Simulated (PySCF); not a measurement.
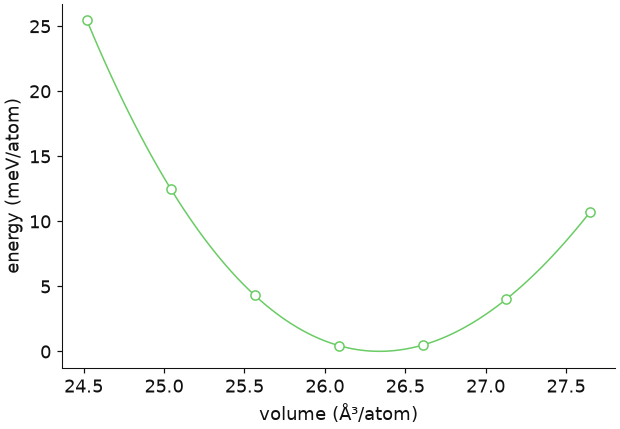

Plotted: energy against volume.

How it was computed, with PySCF 2.14.0: periodic DFT in Gaussian orbitals, no spin polarisation; energies at scaled volumes of the given cell, shape and fractions fixed, counted from the fit's minimum, third-order Birch-Murnaghan fit. Level: PBEsol.

For which of these solids was it computed?
A. C, Fd-3m (No. 227)
B. SiC, F-43m (No. 216)
C. PbS, Fm-3m (No. 225)

C, PbS: energy from 0.45 meV/atom to 25.44 meV/atom, V0 26.34 Å³/atom, B0 57.3 GPa. The others give: C, energy from 0.66 meV/atom to 42.69 meV/atom, V0 5.732 Å³/atom, B0 437 GPa; SiC, energy from 0.30 meV/atom to 41.90 meV/atom, V0 10.48 Å³/atom, B0 217 GPa.

For C, limits of the calculation: coarse k mesh.

For PbS, limits of the calculation: spin-orbit coupling left out, heavy elements.

For SiC, limits of the calculation: coarse k mesh.

Time and hardware: 3 timed runs behind this (inputs of 2 atoms) took 2.8 to 50 min of wall time each, on 4 threads of Intel Xeon 6975P-C (Granite Rapids) or Intel Xeon at 2.5 GHz (Skylake/Cascade Lake). The hosts were shared with other jobs.
